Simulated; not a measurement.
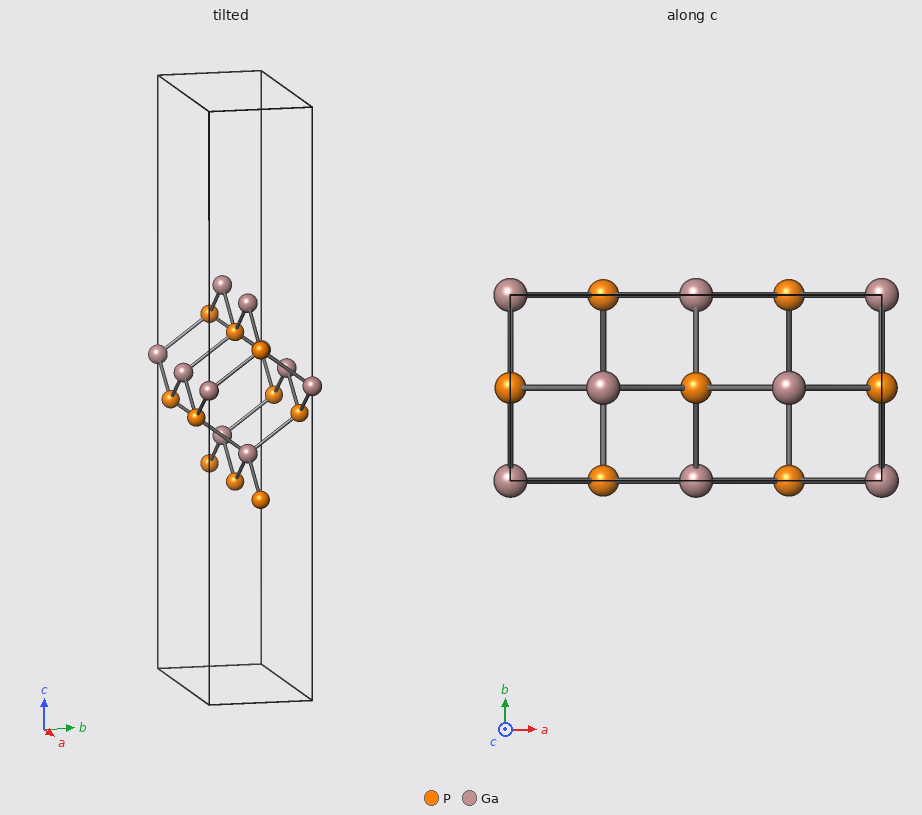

Ball-and-stick drawing of the structure, looking slightly off an axis and along the c axis. The parallelepiped is the simulation cell.

- Its composition is GaP.
- Counting shared atoms by their share gives 6 Ga, 6 P, or 12 atoms.
- Ga takes three kinds of site: two a cell with four P in a tetrahedral arrangement; two a cell with four P in a tetrahedral arrangement; two a cell with two P in a bent arrangement. P takes three kinds of site: two a cell with two Ga in a bent arrangement; two a cell with four Ga in a tetrahedral arrangement; two a cell with four Ga in a tetrahedral arrangement.
- The contacts within bonding distance build GaP layers parallel to (001).

The structure comes from a structure based on an entry of the Crystallography Open Database, from which, or from its relaxed cell, a slab was cut. The atoms were relaxed in a fixed cell with DFT PBEsol, scalar-relativistic, plane waves, PAW, but for four held in place.

Run time: the PBEsol relaxation behind this (12 atoms in its input) took 34 s of wall time on 4 threads of Intel Xeon 6975P-C (Granite Rapids), with a peak memory of 1.4 GiB. The host was shared with other jobs. The program was a development build.
